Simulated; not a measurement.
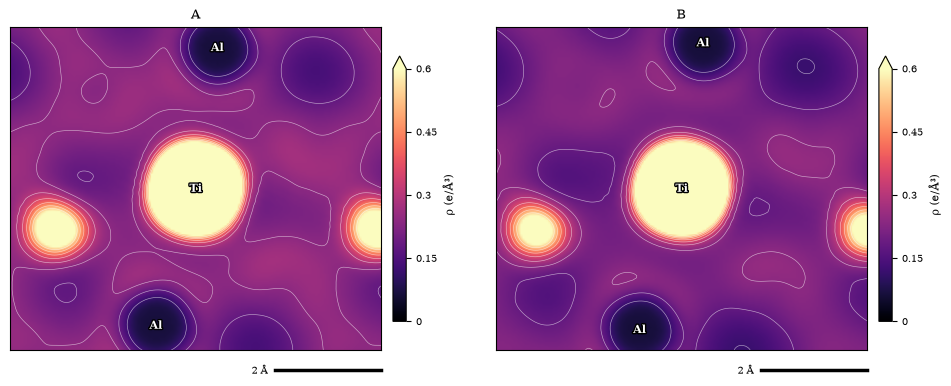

TiAl2. The valence pseudo-density of two cells that differ in size, on the (101) plane of each (indices in the axes of the calculation cell), at one length scale and on one colour scale: B has 15.6 Å³ an atom and A 14.2.

These are results of an electronic-structure code, DFT PBEsol, scalar-relativistic, plane waves, PAW, not measurements.

Core electrons are frozen (PAW), and the valence fields are smoothed inside the atomic spheres.

The larger cell:

```xyz
6
Lattice="1.9503 -6.0263 0.0000 1.9503 6.0263 0.0000 0.0000 0.0000 3.9724" Properties=species:S:1:pos:R:3 pbc="T T T"
Ti    1.9503   -1.8828    0.0000
Ti    1.9503    1.8828    0.0000
Al    0.0000    0.0000    0.0000
Al    1.9503   -3.9424    1.9862
Al    1.9503    3.9424    1.9862
Al    1.9503    0.0000    1.9862
```

The smaller cell: a = 6.142 Å, b = 6.142 Å, c = 3.845 Å, α = 90.00°, β = 90.00°, γ = 144.14°.

Q: What does the compression do to the bonding and the properties?

A: From the larger cell to the smaller, one Ti–Al contact goes from 2.79 to 2.70 Å, and the density at its midpoint from 0.21 to 0.24 e/Å³; the pressure goes from 0.0 to 13 GPa.

Wall times with 6 atoms in the input: PBEsol fixed-volume relaxation, 74 s on one thread of Arm Neoverse V2; PBEsol single point, 2.5 min on one thread of AMD EPYC 7R43 (Zen 3). This isn't a like-for-like benchmark. The hosts were shared, and the program was a development build.
